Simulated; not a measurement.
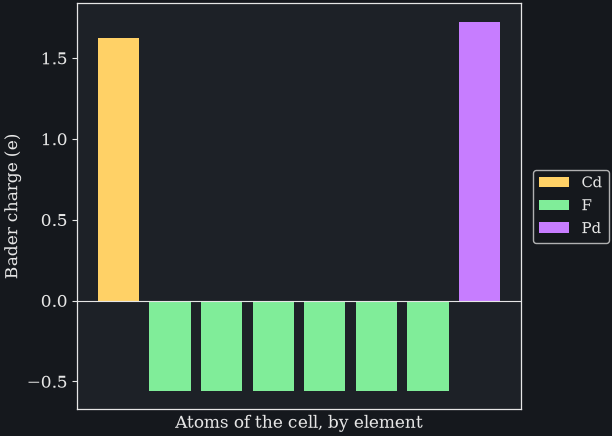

The picture comes from a calculation with the program.

Bader charges of the atoms (positive: electrons lost).

This input was run:

```
crystal:
  lattice:
    - [5.150545, 0.0, 0.0]
    - [-2.575272, 4.460504, 0.0]
    - [-2.575272, 1.486835, 4.86328]
  atoms:
    - { symbol: F, position: [0.25, 0.083, 0.751] }
    - { symbol: F, position: [0.917, 0.416, 0.751] }
    - { symbol: F, position: [0.584, 0.75, 0.751] }
    - { symbol: F, position: [0.75, 0.917, 0.249] }
    - { symbol: F, position: [0.083, 0.584, 0.249] }
    - { symbol: F, position: [0.416, 0.25, 0.249] }
    - { symbol: Cd, position: [0.5, 0.5, 0.5] }
    - { symbol: Pd, position: [0.0, 0.0, 0.0] }
  symmetry: { tolerance: 0.0003 }
kpoints:
  mp_grid: { grid: [6, 6, 6], shift: [0, 0, 0] }
  band_path:
    path:
      - [0.0, 0.0, 0.0]
      - [0.0, 0.0, -0.5]
      - [-0.2710208, -0.2710208, -0.5]
      - [-0.2710208, -0.45795841, -0.2289792]
      - [-0.5, 0.0, 0.0]
      - [0.0, 0.0, 0.0]
      - [-0.3644896, -0.3644896, 0.0]
      - [-0.2710208, -0.3644896, -0.3644896]
      - [0.0, -0.5, -0.5]
      - [0.0, 0.0, 0.0]
    npoints: 6
magnetization:
  spin_polarized: false
scf:
  occupations: { method: fermi_dirac }
  lower_state_search: "off"
  max_iter: 200
hamiltonian:
  pseudopotentials: { kind: paw }
  xc: r2scan
basis:
  ecutwfc: 500
  fft_grid_basis: typed
output:
  forces: true
  stress: true
  eigenvalues: true
  bader: true
  populations: true
  elf: true
  write_potential: true
  volumetric_format: npy
  dos:
    e_range: [-12, 8]
    de: 0.05
    projected: { site_lists: { Cd: [Cd], F: [F], Pd: [Pd] } }
checkpoint:
  read: saved_state
```

### Which way does charge flow, and how much?

The Bader charges are Pd +1.72 e, Cd +1.62 e and F −0.56 e. Summed over the cell, Pd gives up most (1.7 e) and F takes most (3.3 e).

The atoms aren't at rest in this cell (largest force 2.7 eV/Å), so the relaxed material can differ. The cell is at −7 GPa in this functional.

Run time: the run behind this (8 atoms in its input) took 1.8 min on one thread (processor not recorded). The program was a development build.
